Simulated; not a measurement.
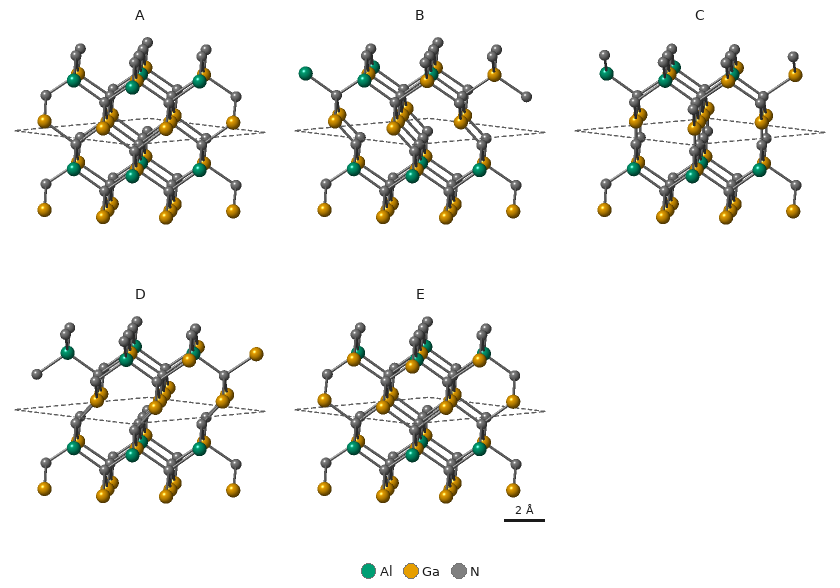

A scan of a crystal of AlGa₃N₄ (P-43m) along one coordinate. A ball-and-stick model of the layers on both sides of the dashed plane, seen from the side, nearly along that plane.

All numbers below come from an electronic-structure code, DFT r2SCAN, scalar-relativistic, plane waves, PAW. (plane-wave cutoff 500 eV; k-point mesh 5 × 5 × 3; occupations gaussian; smearing width 0.05 eV; no spin polarisation). Energies (free energies at the smearing named) are counted from the relaxed crystal.

What is being scanned?

Answer. The crystal above a cut along the (1 0 0) plane of the conventional cell (between a plane of N below and one of Ga above, 1.14 Å apart) is slid rigidly by fractions of an in-plane lattice vector 6.31 Å long (a generalised stacking fault). In the frames the slip is 0.00 (A), 0.083 (B), 0.25 (C), 0.417 (D), 0.50 (E). One cut stands in each cell, which starts 8.9 Å high; nothing is relaxed, and the dashed outline marks the cut. Their energies are 0 mJ/m², 3364 mJ/m², 31393 mJ/m², 3360 mJ/m², −6 mJ/m².

Time and hardware: 7 of the runs behind this (r2SCAN single point; inputs of 16 atoms) needed 16 to 41 s of wall time each (median 34 s), on 2 threads of Intel Xeon Platinum 8259CL (Skylake/Cascade Lake). The hosts were shared, so the times are rough. The program was a development build.
